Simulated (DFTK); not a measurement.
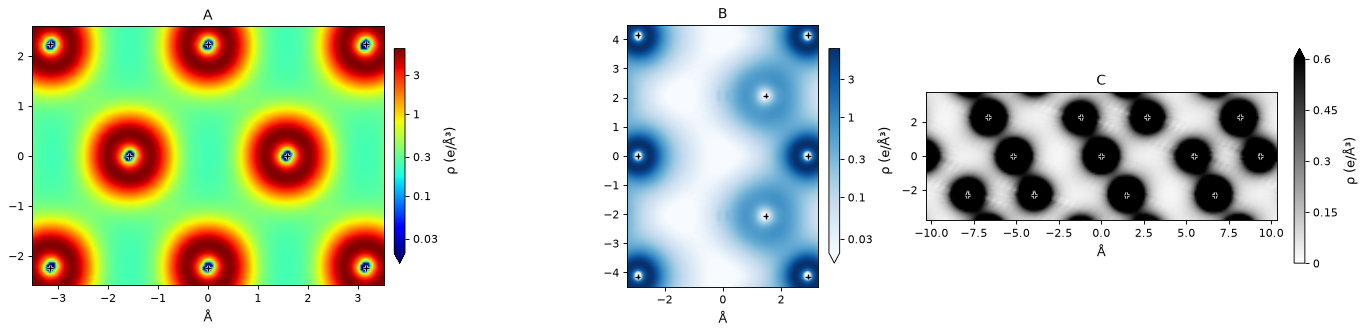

The valence charge density (pseudo) of 3 systems, each on a plane through atoms (crosses mark nuclei in the plane).

Computed with Kohn-Sham DFT of a periodic cell, PBEsol, dojo.nc.sr.PBEsol.v0_4_1.standard.upf in DFTK 0.8.2.

System 1: InP, the (101) plane of the conventional cell. Space group F-43m.

System 2: TePt, the (110) plane of the conventional cell. Space group R-3m.

```cif
data_structure
_symmetry_space_group_name_H-M 'P 1'
_symmetry_Int_Tables_number 1
_cell_length_a 3.9631
_cell_length_b 3.9631
_cell_length_c 19.9831
_cell_angle_alpha 90.000
_cell_angle_beta 90.000
_cell_angle_gamma 120.000
_cell_volume 271.81
loop_
_atom_site_label
_atom_site_type_symbol
_atom_site_fract_x
_atom_site_fract_y
_atom_site_fract_z
_atom_site_occupancy
Pt1 Pt 0.00000 0.00000 0.12967 1
Pt2 Pt 0.66667 0.33333 0.46300 1
Pt3 Pt 0.33333 0.66667 0.79633 1
Pt4 Pt 0.66667 0.33333 0.20367 1
Pt5 Pt 0.33333 0.66667 0.53700 1
Pt6 Pt 0.00000 0.00000 0.87033 1
Te1 Te 0.33333 0.66667 0.06867 1
Te2 Te 0.00000 0.00000 0.40200 1
Te3 Te 0.66667 0.33333 0.73533 1
Te4 Te 0.33333 0.66667 0.26467 1
Te5 Te 0.00000 0.00000 0.59800 1
Te6 Te 0.66667 0.33333 0.93133 1
```

System 3: Mo, the (101̄) plane of the conventional cell. Space group Im-3m; a cell that goes back to a database of computed crystals (as listed there, or changed since), not necessarily the ambient phase; computed pressure about −9 GPa in this cell.

Match each panel to its system.

Panel A is system 3, Mo: the plane holds Mo. Mo–Mo (2.74 Å): ρ at the midpoint is about 0.37 e/Å³. Panel B is system 1, InP: the plane holds In and P. In–P (2.54 Å): the density is about 0.45 e/Å³ at the midpoint. Panel C is system 2, TePt: the plane holds Pt and Te. Te–Pt (2.59 Å): the density is about 0.55 e/Å³ at the midpoint.

Cost: 3 timed runs behind this (PBEsol single point) took 84 s to 22 min of wall time each, on one thread of Intel Xeon 6975P-C (Granite Rapids) or Intel Xeon Platinum 8259CL (Skylake/Cascade Lake). Launch command: `julia --threads=1 run.jl`. The hosts were shared with other jobs.
